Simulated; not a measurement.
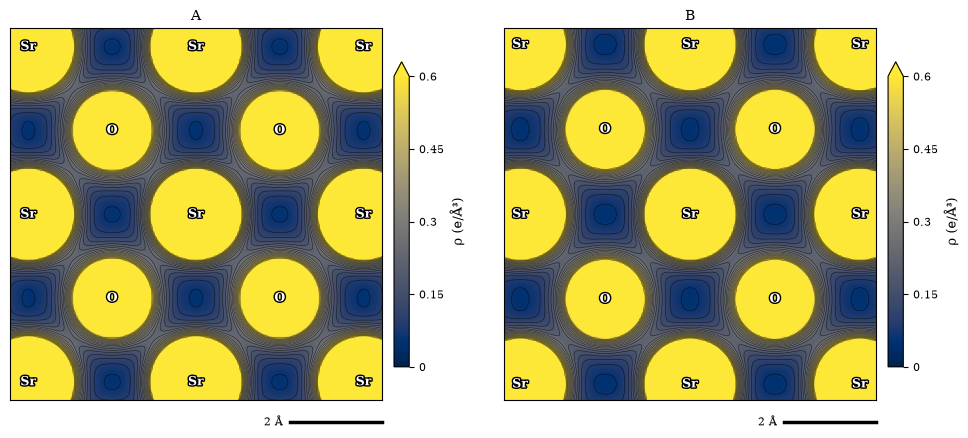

SrO. The valence charge density (pseudo) of two cells that differ in size and shape, on the (110) plane of each (indices in the axes of the calculation cell), at one length scale and on one colour scale: B has 17.6 Å³ an atom and A 16.8.

Method: DFT, PBEsol, PAW with the program's default frozen-core files, scalar-relativistic.

In a PAW calculation such maps are meaningful between the atoms, not at the nuclei.

The larger cell:

```yaml
crystal:
  lattice:
    - [0.00000, 2.60362, 2.60362]
    - [2.60362, 0.00000, 2.60362]
    - [2.60362, 2.60362, 0.00000]
  atoms:
    - { symbol: Sr, position: [0.00000, 0.00000, 0.00000] }
    - { symbol: O, position: [0.50000, 0.50000, 0.50000] }
```

The smaller cell: a = 3.616 Å, b = 3.616 Å, c = 3.634 Å, α = 59.83°, β = 59.83°, γ = 60.33°.

Question: What changes from the larger cell to the smaller?

Answer: From the larger cell to the smaller, one Sr–O contact goes from 2.60 to 2.57 Å, and the density at its midpoint from 0.22 to 0.24 e/Å³; the pressure goes from −4.1 to 0.0 GPa; the Kohn–Sham gap goes from 3.2 eV to 3.1 eV.

Timing: of two timed runs behind this (inputs of 2 atoms), the shorter took 1.4 s of wall time and the longer 1.7 s, on one thread of Intel Xeon 6975P-C (Granite Rapids). The hosts were shared, so the times are rough. The program was a development build.
